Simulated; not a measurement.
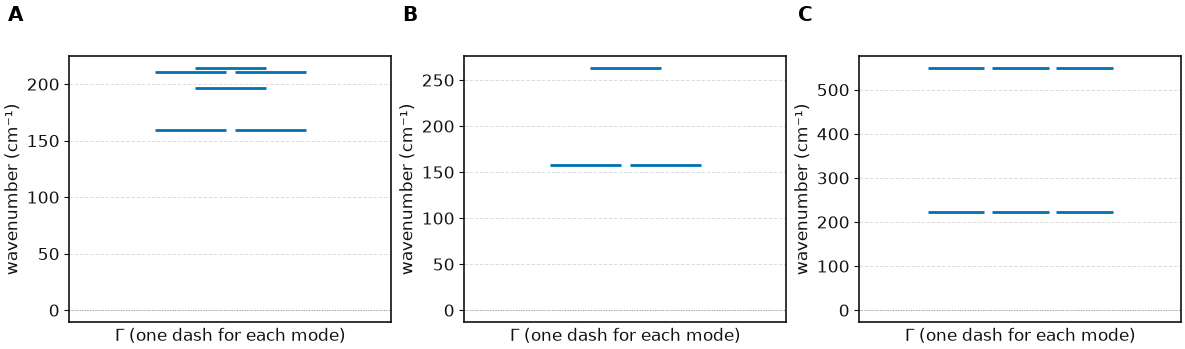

Each panel shows the zone-centre optical phonon frequencies (the three acoustic modes are left out) for one of these solids: PtSe₂, P-3m1 (No. 164), 20.3 Å³/atom; Rh, P6_3/mmc (No. 194), 13.3 Å³/atom; ZrO₂, Fm-3m (No. 225), 11.0 Å³/atom.

Calculation: harmonic phonon frequencies at the zone centre with atoms at rest in the given cell, without the long-range term of polar modes, the three translations left out, imaginary frequencies are negative; plane waves with PAW datasets, Γ-centred k mesh. Level: PBEsol, no spin polarisation.

**Match the panels to the solids.**

A is PtSe₂ (modes from 159.1 to 214.1 cm⁻¹); B is Rh (modes from 157.6 to 262.9 cm⁻¹); C is ZrO₂ (modes from 223.4 to 548.9 cm⁻¹).

For PtSe₂, limits of the calculation: metal sensitive to the k mesh.

For Rh, limits of the calculation: metal sensitive to the k mesh.

Time and hardware: 3 timed runs behind this (PBEsol phonon) needed 11 s to 1.8 min of wall time each, on one thread of AMD EPYC 9R45 (Zen 5). The hosts were shared, and the program was a development build.
